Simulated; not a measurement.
**Two runs on TiSi**

System: TiSi (Cmmm, 2 atoms in the cell).
Method of the first run: DFT PBE, scalar-relativistic, plane waves, PAW, no spin polarisation.

The structure derives from a Materials Project entry. Text and figures count atoms from 1; the logs count them from 0 in places.

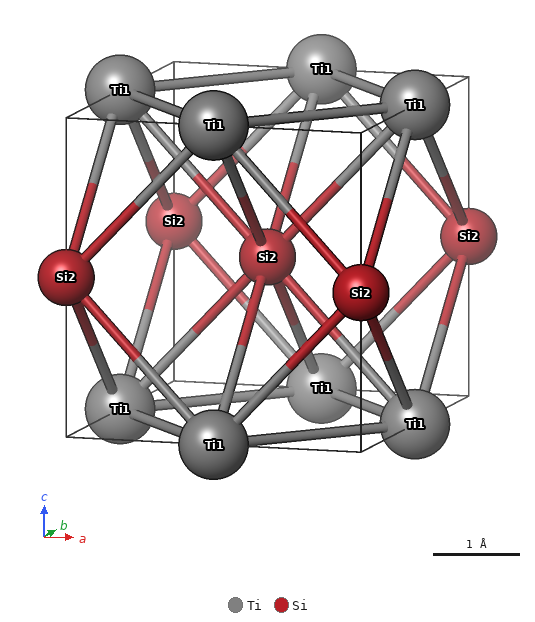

Fig. 1: The structure (ball-and-stick view of the cell 2 times as large as that of the calculation, set on its symmetry axes, seen slightly off an axis; atoms are numbered from 1 in the order of the input).

## The input, the first run
```yaml
crystal:
  lattice:
    - [1.816178, -2.117624, 0.0]
    - [1.816178, 2.117624, 0.0]
    - [0.0, 0.0, 3.803934]
  atoms:
    - { symbol: Ti, position: [0.5, 0.5, 0.0] }
    - { symbol: Si, position: [0.0, 0.0, 0.5] }
basis:
  ecutwfc: 420
kpoints:
  mp_grid: { grid: [18, 18, 12] }
hamiltonian:
  xc: pbe
scf:
  occupations: { method: gaussian, width: 0.15 }
output:
  forces: true
  stress: true
  eigenvalues: true
  write_density: true
  write_potential: true
  elf: true
  volumetric_format: npy
```

Command:
```bash
dft run input.yaml --threads 1 --pin off --max-ram 2560MiB --backend cpu --events-out ev --progress --plain --runs-dir out
```

Hardware: 1 thread of Arm Neoverse V1, 24 GiB of memory available, shared host.

## Output, shortened to warnings, some set-up lines, iterations and results (the first run)
```
Basis set: ecut = 420 eV, 573 PW (Γ), exchange–correlation on 40×40×54 points (8 copies of the dense FFT grid, shifted against one another)
Symmetry: 8 space group operations
k-points: 637 of 3888
Initial density: superposition of atomic densities (neutral atoms: chi_scale 0, normalization atom), corrected by the library's trained network
[...]
SCF iter   1: F=—  HF=-3136.547726 eV  |F-HF|=—  |Δ(HF+E_count)|=         —  Δρ=4.09e-3  dr2=3.51e-3  ethr=1.77e-3  ⟨swp⟩=5.0  Hψ=40565  notcnv=0
SCF iter   2: F=—  HF=-3136.547060 eV  |F-HF|=—  |Δ(HF+E_count)|=   6.67e-4  Δρ=2.27e-3  dr2=1.32e-3  ethr=2.20e-5  ⟨swp⟩=1.1  Hψ=12936  notcnv=0
SCF iter   3: F=—  HF=-3136.546930 eV  |F-HF|=—  |Δ(HF+E_count)|=   1.30e-4  Δρ=2.54e-4  dr2=3.45e-5  ethr=8.26e-6  ⟨swp⟩=2.2  Hψ=10052  notcnv=0
SCF iter   4: F=—  HF=-3136.546878 eV  |F-HF|=—  |Δ(HF+E_count)|=   5.14e-5  Δρ=6.67e-5  dr2=1.10e-6  ethr=2.16e-7  ⟨swp⟩=2.0  Hψ=10099  notcnv=0
SCF iter   5: F=-3136.546878 eV  HF=-3136.546878 eV  |F-HF|=3.96e-8  |Δ(HF+E_count)|=   1.15e-7  Δρ=1.62e-5  dr2=6.68e-8  ethr=6.86e-9  ⟨swp⟩=2.6  Hψ=12027  notcnv=0
SCF iter   6: F=-3136.546878 eV  HF=-3136.546878 eV  |F-HF|=8.46e-11  |Δ(HF+E_count)|=  4.82e-10  Δρ=2.45e-6  dr2=1.38e-9  ethr=4.17e-10  ⟨swp⟩=5.2  Hψ=39028  notcnv=0
SCF 1 converged in 6 iterations: F = -3136.546878 eV  dr2 = 1.38e-9
SCF converged after 6 iterations
Free energy (F): -3136.546878 eV
Harris-Foulkes:  -3136.546878 eV  (|F-HF|=8.46e-11)
Internal energy: -3136.534113 eV  (E = F + TS)
E sigma→0 (E₀):  -3136.540496 eV
Entropy (-TS):   -0.012765 eV (-6.383 meV/atom)
Fermi energy:    13.370780 eV
--- Per-component energies (eV) ---
  E_band       = -128.514227
  E_kinetic    = 316.697724
  E_local      = -958.680363  (includes V_loc(G=0)·N_el)
  E_nonlocal   = 33.846948
  E_hartree    = 412.599058
  E_xc         = -154.710916
  E_vxc        = -171.501600  (∫ρ·V_xc dr)
  E_paw        = -1560.749252  (= ΣΔE_a)
  E_vpaw       = -174.075712  (= ΣTr[D̂ρ^β])
  E_aug_tail   = 0.000146  (compensation charges beyond the density's cutoff)
  E_ewald      = -1225.537457
  E_smearing   = -0.012765  (= −TS)
  E_closure    = -0.000000  (closes the sum)
  Σ components = -3136.546878   (vs F -3136.546878, Δ=0.00e0)
--- Forces (eV/Å), atoms counted from 1 ---
  atom   1  Ti     0.00000000     0.00000000     0.00000000
  atom   2  Si     0.00000000     0.00000000     0.00000000
  max |Σ_I F_I| component: 1.97e-31 eV/Å
--- Stress (GPa, compression-positive) ---
        0.118082       0.000000       0.000000
        0.000000      -0.356903       0.000000
        0.000000       0.000000       0.427628
  P = ⅓ Tr σ = 0.0629 GPa (0.629 kbar)
```

The input of the second run differs as follows (lines with − go, lines with + come):
```diff
+  max_iter: 100
-  write_density: true
-  write_potential: true
-  elf: true
-  volumetric_format: npy
+magnetization:
+  spin_polarized: true
+  initial_magnetization: 7
```

How does the second run compare with the first run?

The energy is the same within 0.01 meV per atom. With spin allowed, the absolute moment of the cell comes to 0.00 μB. The SCF takes 12 iterations against 6. On the same kind of shared host the second run took about 3 times as long. The two runs start from different initial densities, which also moves the count.

## Output, shortened to warnings, some set-up lines, iterations and results (the second run)
```
Warning: where an SCF of this run starts from atoms to list the orders of its open shells, Ti (site 0, from 0) starts with 2.00 μB on its 3d shell, in the place of the 3.50 μB that the deck gives it: its open shells can hold no more by Hund's first rule. To start from spheres of the given moment, type scf.initial_density.shell_occupations: []
Warning: where an SCF of this run starts from atoms to list the orders of its open shells, Si (site 1, from 0) starts with 2.00 μB on its 3p shell, in the place of the 3.50 μB that the deck gives it: its open shells can hold no more by Hund's first rule. To start from spheres of the given moment, type scf.initial_density.shell_occupations: []
WARN: the starting moments were not kept: the SCF closed with an absolute magnetisation of 1.1e-6 μB, where they sum to 7 μB in size (2 sites). That is at most 0.1 of that sum. Measured as dr2_m measures the in/out step, that magnetisation stands 1.9e-13 eV from none, at or under the dr2_threshold of 1.0e-7 eV: it is no larger than a step whose dr2_m would equal this threshold. The system may …
Basis set: ecut = 420 eV, 573 PW (Γ), exchange–correlation on 40×40×54 points (8 copies of the dense FFT grid, shifted against one another)
Symmetry: 8 space group operations
k-points: 637 of 3888
Initial density: superposition of atomic densities (chi_scale 0.1, normalization cell)
[...]
SCF iter   1: F=—  HF=-3118.563934 eV  |F-HF|=—  |Δ(HF+E_count)|=         —  Δρ=9.17e-2 (↑9.17e-2 ↓5.53e-2)  dr2=3.24e0  dr2_m=1.13e0  M=7.000 μB ∫|m|=7.000 μB  β_m=0.30  …
SCF iter   2: F=—  HF=-3135.947401 eV  |F-HF|=—  |Δ(HF+E_count)|=         —  Δρ=1.22e-1 (↑1.22e-1 ↓8.55e-2)  dr2=9.52e-1  dr2_m=2.76e0  M=0.796 μB ∫|m|=0.797 μB  β_m=0.30  …
SCF iter   3: F=—  HF=-3135.939628 eV  |F-HF|=—  |Δ(HF+E_count)|=   7.77e-3  Δρ=8.06e-2 (↑8.06e-2 ↓6.97e-2)  dr2=1.64e-1  dr2_m=1.48e0  M=0.611 μB ∫|m|=0.612 μB  β_m=0.58  …
SCF iter   4: F=—  HF=-3136.527910 eV  |F-HF|=—  |Δ(HF+E_count)|=   5.88e-1  Δρ=2.84e-2 (↑2.84e-2 ↓1.40e-2)  dr2=3.21e-1  dr2_m=8.88e-2  M=0.164 μB ∫|m|=0.166 μB  β_m=0.52  …
SCF iter   5: F=—  HF=-3136.544443 eV  |F-HF|=—  |Δ(HF+E_count)|=   1.65e-2  Δρ=4.94e-3 (↑3.25e-3 ↓4.94e-3)  dr2=3.98e-3  dr2_m=3.80e-3  M=0.052 μB ∫|m|=0.062 μB  β_m=0.55  …
SCF iter   6: F=—  HF=-3136.546179 eV  |F-HF|=—  |Δ(HF+E_count)|=   1.74e-3  Δρ=1.26e-3 (↑1.26e-3 ↓8.47e-4)  dr2=8.20e-5  dr2_m=2.71e-4  M=0.017 μB ∫|m|=0.028 μB  β_m=0.78  …
SCF iter   7: F=—  HF=-3136.546799 eV  |F-HF|=—  |Δ(HF+E_count)|=   6.19e-4  Δρ=4.42e-4 (↑3.68e-4 ↓4.42e-4)  dr2=7.95e-6  dr2_m=4.22e-5  M=0.005 μB ∫|m|=0.009 μB  β_m=0.89  …
SCF iter   8: F=—  HF=-3136.546877 eV  |F-HF|=—  |Δ(HF+E_count)|=   7.81e-5  Δρ=5.87e-5 (↑4.82e-5 ↓5.87e-5)  dr2=4.79e-7  dr2_m=7.00e-7  M=0.000 μB ∫|m|=0.001 μB  β_m=0.94  …
SCF iter   9: F=—  HF=-3136.546878 eV  |F-HF|=—  |Δ(HF+E_count)|=   1.29e-6  Δρ=8.94e-6 (↑8.14e-6 ↓8.94e-6)  dr2=4.32e-8  dr2_m=1.16e-8  M=-0.000 μB ∫|m|=0.000 μB  β_m=0.97  …
SCF iter  10: F=—  HF=-3136.546878 eV  |F-HF|=—  |Δ(HF+E_count)|=   3.54e-8  Δρ=1.43e-6 (↑1.21e-6 ↓1.43e-6)  dr2=8.05e-10  dr2_m=2.48e-10  M=-0.000 μB ∫|m|=0.000 μB  β_m=0.91 …
SCF iter  11: F=—  HF=-3136.546878 eV  |F-HF|=—  |Δ(HF+E_count)|=  4.34e-10  Δρ=2.69e-7 (↑2.60e-7 ↓2.69e-7)  dr2=1.84e-11  dr2_m=1.45e-11  M=-0.000 μB ∫|m|=0.000 μB  β_m=0.96 …
SCF iter  12: F=-3136.546878 eV  HF=-3136.546878 eV  |F-HF|=0.00e0  |Δ(HF+E_count)|=  4.82e-11  Δρ=6.61e-8 (↑6.61e-8 ↓5.59e-8)  dr2=3.19e-12  dr2_m=7.06e-13  M=0.000 μB …
SCF 1 converged in 12 iterations: F = -3136.546878 eV  dr2 = 3.19e-12
WARN: the starting moments were not kept: the SCF closed with an absolute magnetisation of 1.1e-6 μB, where they sum to 7 μB in size (2 sites). That is at most 0.1 of that sum. Measured as dr2_m measures the in/out step, that magnetisation stands 1.9e-13 eV from none, at or under the dr2_threshold …
SCF converged after 12 iterations
Magnetization: 0.0000 μB (8.0000 up, 8.0000 down)
Absolute magnetization: 0.0000 μB (∫|ρ↑−ρ↓|, with the PAW one-centre terms)
Spin contamination: 0.0000 ħ² per cell (⟨S²⟩ above its minimum at these occupations)
Per-site moments (μB) at R_I (Å): [(2.6364936989091454e-7, 1.0848029274859814), (-1.0334880163609435e-7, 1.0848029274859814)]
Free energy (F): -3136.546878 eV
Harris-Foulkes:  -3136.546878 eV  (|F-HF|=0.00e0)
Internal energy: -3136.534113 eV  (E = F + TS)
E sigma→0 (E₀):  -3136.540496 eV
Entropy (-TS):   -0.012765 eV (-6.383 meV/atom)
Fermi energy:    13.370773 eV
--- Per-component energies (eV) ---
  E_band       = -128.514324
  E_kinetic    = 316.697786
  E_local      = -958.680949  (includes V_loc(G=0)·N_el)
  E_nonlocal   = 33.846982
  E_hartree    = 412.599594
  E_xc         = -154.710901
  E_vxc        = -171.501582  (∫ρ·V_xc dr)
  E_paw        = -1560.749315  (= ΣΔE_a)
  E_vpaw       = -174.075946  (= ΣTr[D̂ρ^β])
[...]
```

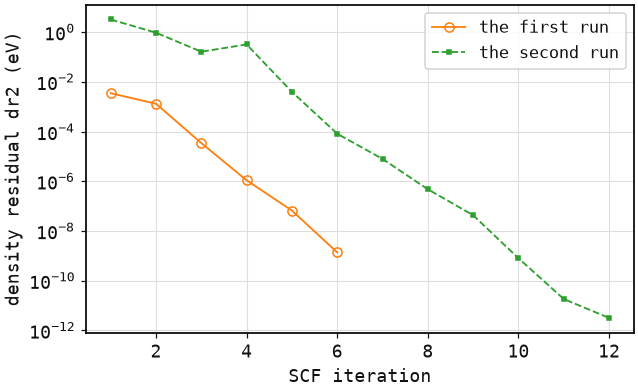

Fig. 2: Convergence of the two runs: density residual dr2 against the SCF iteration. The first run takes 6 iterations in all, and the second run takes 12.

## The two runs side by side

```tsv
quantity	the first run	the second run
outcome	converged	converged
free energy per atom (eV)	−1568.2734	−1568.2734
energy per atom, smearing taken to zero (eV)	−1568.2702	−1568.2702
gap on the mesh (eV)	0.00	0.00
pressure (GPa)	0.06	0.06
largest force (eV/Å)	0.000	0.000
SCF iterations	6	12
irreducible k-points	637	637
plane waves at Γ	573	573
net moment of the cell (μB)	–	0.00
absolute moment of the cell (μB)	–	0.00
wall time (shared host)	16 s	47 s
```

For the second run: The input was spoiled on purpose: a spin that needn't suit the system (`magnetization`). It hardly changed the energy here: the run converged to that of the sound run within 1 meV per atom. Warnings: starting moments were lost or changed.
